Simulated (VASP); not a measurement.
System: rocksalt NiO, space group Fm-3m (No. 225), 2 atoms in the primitive cell.

Space group Fm-3m (No. 225). a = 4.183 Å, b = 4.183 Å, c = 4.183 Å, α = 90.00°, β = 90.00°, γ = 90.00°
| atom | site | symmetry | x | y | z |
| --- | --- | --- | --- | --- | --- |
| Ni | 4a | m-3m | 0.0000 | 0.0000 | 0.0000 |
| O | 4b | m-3m | 0.5000 | 0.0000 | 0.0000 |

VASP; LDA, VASP PAW LDA potentials, release 64 (Ni, O), collinear spin, ferromagnetic start, no spin-orbit coupling, 11×11×11 k mesh in the self-consistent step, 520 eV cutoff, Gaussian smearing of 0.02 eV.

What does the calculation give for the electronic structure?

It is a metal. The density of states at the Fermi level is about 2 per eV and cell (mean within 0.25 eV), or 1 per atom. By projected weight, the states within 0.3 eV of the Fermi level are Ni d (79 %) and O p (16 %). At the Fermi level spin up gives about 0.93 and spin down about 1.1 states per eV, a polarisation (up − down)/(up + down) of about −0.1. The two spin channels differ: the cell has a net moment of 0.4 μB, with spin up in the majority.

The density of states was taken on a 17×17×17 mesh with the tetrahedron method. The run ends ferromagnetic, with 0.36 μB a cell. Semilocal functionals often make such compounds metallic where correlation or magnetic order opens a gap, which also shifts bond lengths. The magnetic state is the one that this start led to; another may lie lower. The cell was derived from a database entry in an earlier step, so it needn't be the measured one.

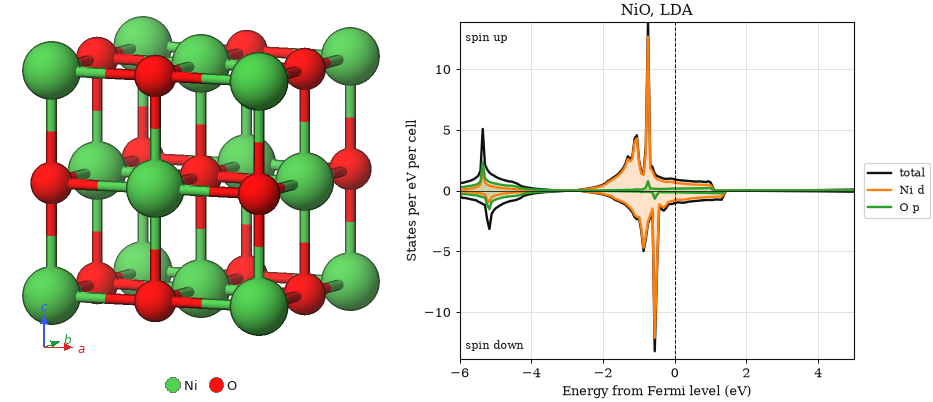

Density of states, beside the structure. Energies are counted from the Fermi level. The partial curves are projected inside the PAW spheres; the rest of the total lies in parts that aren't drawn and between the spheres. Spin-down states are drawn negative.

The VASP run behind this (2 atoms in its input) needed 46 s (wall time) on one MPI rank of Intel Xeon Platinum 8488C (Sapphire Rapids). Launch command: `mpirun -np 1 vasp_std > vasp.out`. The host was shared with other jobs.
